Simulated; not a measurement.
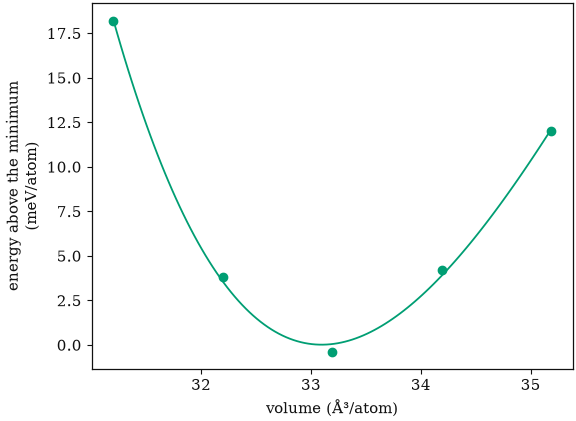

The plot gives the computed energy above the minimum against volume.

How it was computed, with an electronic-structure code: third-order Birch-Murnaghan fit to density functional energies at scaled volumes of the given relaxed cell, shape and atoms relaxed at each volume (as far as symmetry leaves them free); energies count from the fitted minimum; plane waves with PAW datasets, Γ-centred k mesh. Level: r2SCAN, no spin polarisation.

### For which of these solids was it computed?
A. WC, P-6m2 (No. 187)
B. BiTe, R-3m (No. 166)
C. In₂Se₃, P-1 (No. 2)
D. Ti, Fm-3m (No. 225)

B, BiTe: energy above the minimum from −0.4 meV/atom to 18.2 meV/atom, V0 33.1 Å³/atom, B0 40.6 GPa. The others give: Ti, energy above the minimum from 0.0 meV/atom to 23.8 meV/atom, V0 17.36 Å³/atom, B0 112 GPa; In₂Se₃, energy above the minimum from 0.0 meV/atom to 7.2 meV/atom, V0 27 Å³/atom, B0 15.2 GPa; WC, energy above the minimum from 0.0 meV/atom to 52.1 meV/atom, V0 10.41 Å³/atom, B0 400 GPa.

For BiTe, limits of the calculation: pressure derivative unusual.

For In₂Se₃, limits of the calculation: a crossing between the sampled k points may be missed; pressure derivative unusual.

Time and hardware: 19 of the runs behind this took 5.1 s to 4.2 min of wall time each (median 52 s), on one thread of various AMD EPYC and Intel Xeon processors. The hosts were shared with other jobs. The program was a development build.
